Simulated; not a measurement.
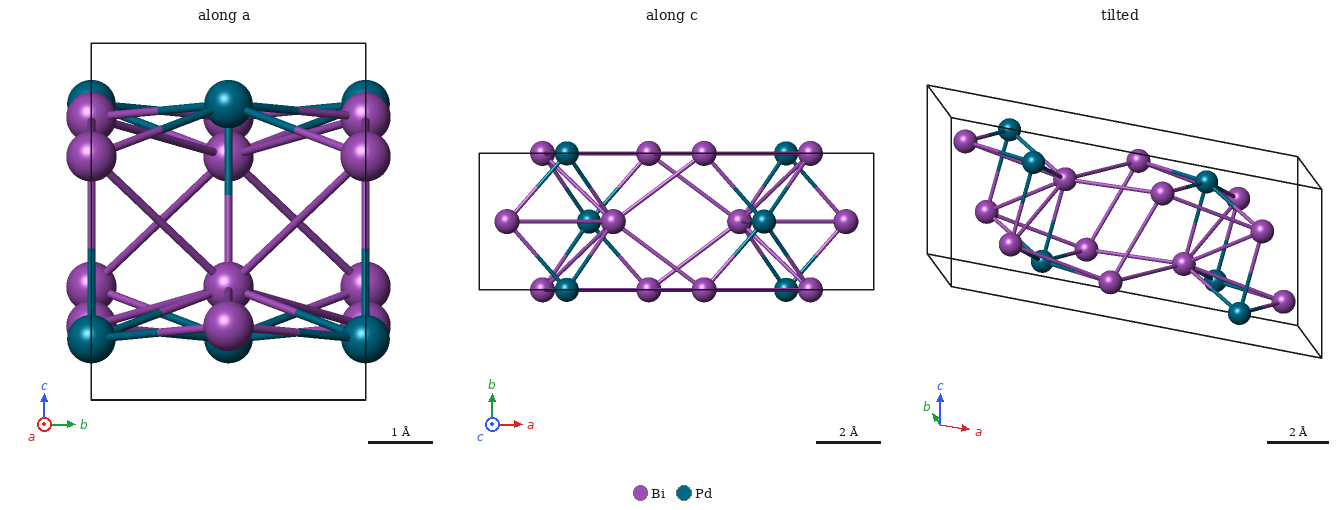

A ball-and-stick picture of a crystal structure, seen along the a axis, along the c axis and slightly off an axis. The wireframe shows the conventional unit cell.

What structure is drawn here?

- Its composition is Bi₂Pd.
- Space group C2/m (No. 12), lattice base-centred monoclinic.
- Atoms per cell: 12 (8 Bi, 4 Pd).
- Taking every contact within bonding distance, one finds Bi 10 to 11 (mean 10.5) and Pd 9.

Its origin is a structure as deposited in the Crystallography Open Database. The geometry comes from a coarse first relaxation with DFT PBE, scalar-relativistic, plane waves, PAW.

The PBE cell relaxation behind this (6 atoms in its input) took 76 s (wall time) on one thread of Arm Neoverse V1, with a peak memory of 0.51 GiB. The host was shared, and the program was a development build.
